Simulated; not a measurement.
A series of calculations on Se

### A change

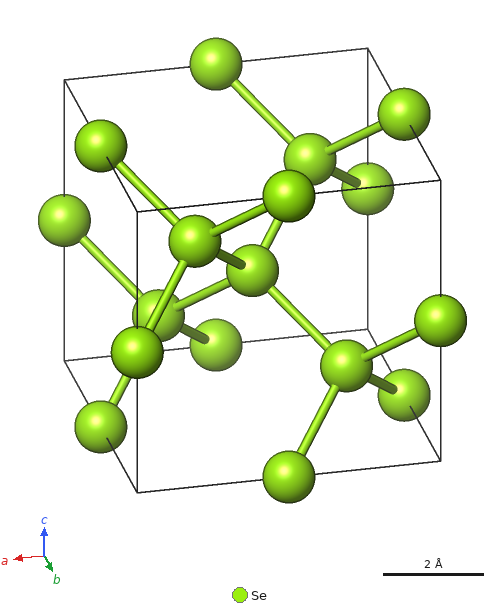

This is a symmetric starting cell of Se. Style: ball-and-stick. Shown: the conventional cell (4 times the calculation's cell), from a free direction. Lengths and directions refer to the drawn axes.

Theory: DFT LDA, scalar-relativistic, plane waves, PAW. (plane-wave cutoff 420 eV; k-point mesh 12 × 12 × 12; occupations gaussian; smearing width 0.1 eV; no spin polarisation)

The variant: All lengths are scaled by +2.6 % (volume +8.0 %), the atoms keeping their fractional coordinates. No relaxation follows. The starting cell wasn't computed here and needn't be at equilibrium, so the pressure needn't be due to the change alone.

**What is the effect?**

The pressure is −4.3 GPa (not all of it need come from the change, since the unchanged cell can be under pressure at this level too). All forces vanish by symmetry. Near-neighbour distances before and after: Se–Se 2.707 → 2.777 Å. The space group stays Fd-3m (No. 227).

Drawn alike, the variant:

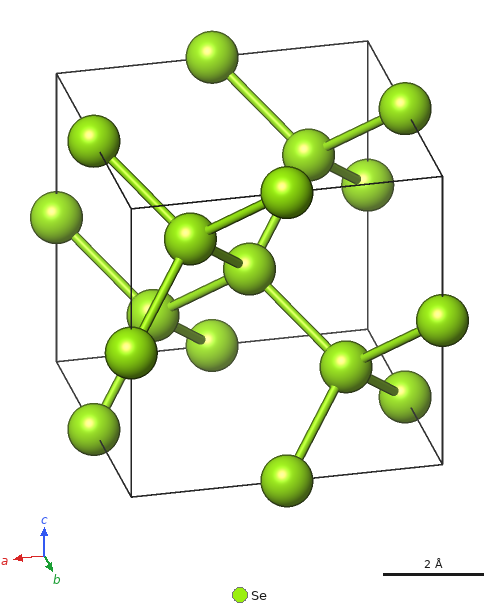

### A change

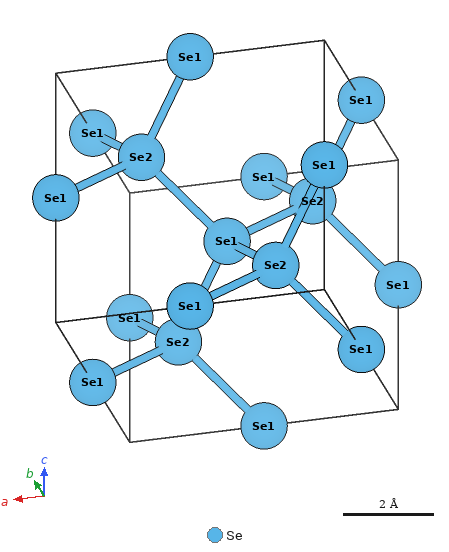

This is a symmetric starting cell of Se. A ball-and-stick model of the conventional cell (4 times the calculation's cell), seen from a free direction. Lengths and directions refer to the drawn axes.

All numbers below come from DFT LDA, scalar-relativistic, plane waves, PAW. (plane-wave cutoff 420 eV; k-point mesh 12 × 12 × 12; occupations gaussian; smearing width 0.1 eV; no spin polarisation)

The variant: All lengths are scaled by +1.5 % (volume +4.6 %), the atoms keeping their fractional coordinates. No relaxation follows. The starting cell wasn't computed here and needn't be at equilibrium, so the pressure needn't be due to the change alone.

The input:
```yaml
crystal:
  lattice:
    - [0.0, 3.1730126705, 3.1730126705]
    - [3.1730126705, 0.0, 3.1730126705]
    - [3.1730126705, 3.1730126705, 0.0]
  atoms:
    - { symbol: Se, position: [0.5, 0.5, 0.5] }
    - { symbol: Se, position: [0.75, 0.75, 0.75] }
basis:
  ecutwfc: 420
kpoints:
  mp_grid: { grid: [12, 12, 12] }
hamiltonian:
  xc: lda
scf:
  occupations: { method: gaussian, width: 0.1 }
output:
  forces: true
  stress: true
  eigenvalues: true
```

Command:
```bash
dft run input.yaml --threads 1 --pin off --max-ram 1331MiB --backend cpu --events-out ev --progress --plain --runs-dir out
```

### What does the calculation give for the changed structure?

The pressure is −3.4 GPa (not all of it need come from the change, since the unchanged cell can be under pressure at this level too). All forces vanish by symmetry. Some distances before and after: Se–Se 2.707 → 2.748 Å. The space group stays Fd-3m (No. 227).

The changed structure in the same view:

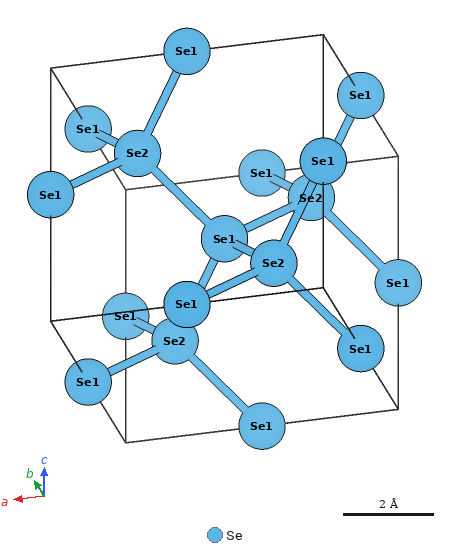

### Distortion

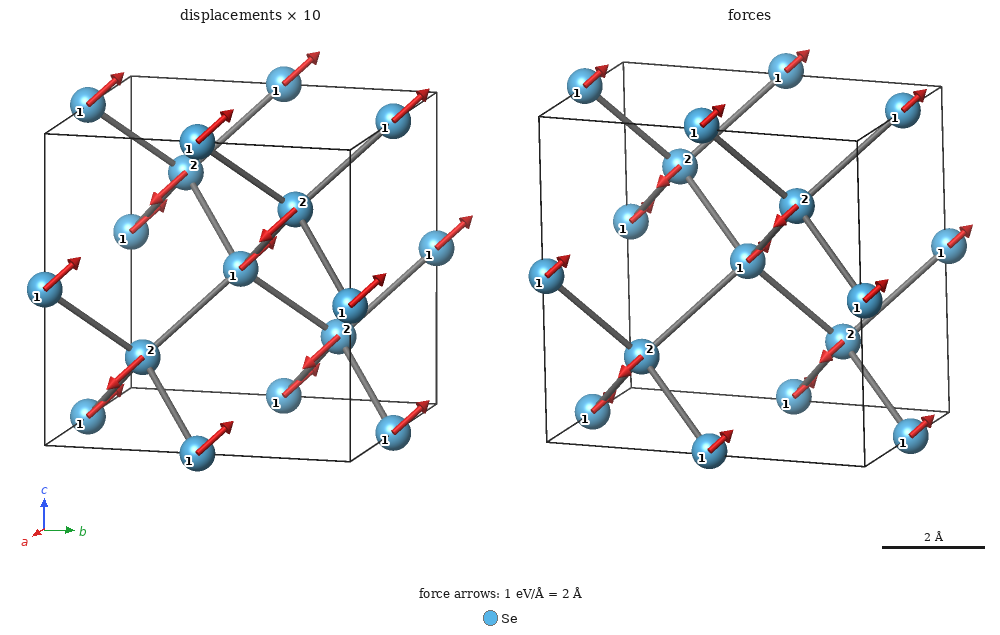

Left: a symmetric starting cell of Se, with red arrows for the displacements applied to it (without the part that the change of the cell carries along). Right: the displaced structure with the computed forces. Besides, the cell is strained by +0.7 % along [1 −1 −1] and +6.7 % across it (volume +14.8 %). The picture is a ball-and-stick view of the conventional cell (4 times the calculation's cell), seen slightly off an axis. Lengths and directions refer to the drawn axes.

Theory: DFT PBE, scalar-relativistic, plane waves, PAW. Set-up: plane-wave cutoff 420 eV; k-point mesh 10 × 12 × 12; occupations gaussian; smearing width 0.1 eV; no spin polarisation.

How do the forces relate to the distortion?

Atoms are displaced by 0.10 Å relative to the cell: Se2 0.10 Å along [1 −1 −1]. No relaxation follows. The starting cell wasn't computed here and needn't be at equilibrium, so the pressure needn't be due to the change alone. The pressure is −3.4 GPa (not all of it need come from the change, since the unchanged cell can be under pressure at this level too). The principal stresses (compression positive) are 0.4 GPa along [1 −1 −1] and −5.3 GPa across it. The largest forces, 0.33 eV/Å, act on Se1 and Se2; on Se1 it points along [−1 1 1]. The forces point along the displacements, not back (cosine 1.00). Near-neighbour distances before and after: Se–Se 2.707 → 2.815 to 2.929 Å. The space group (tolerance 0.01 Å) goes from Fd-3m (No. 227) to R-3m (No. 166).

Wall-clock times with 2 atoms in the input: LDA single point (2 runs), 5.3 to 6.8 s each; PBE single point, 39 s. They ran on one thread (processor not recorded). The times give a sense of scale, and aren't a controlled comparison. The program was a development build.
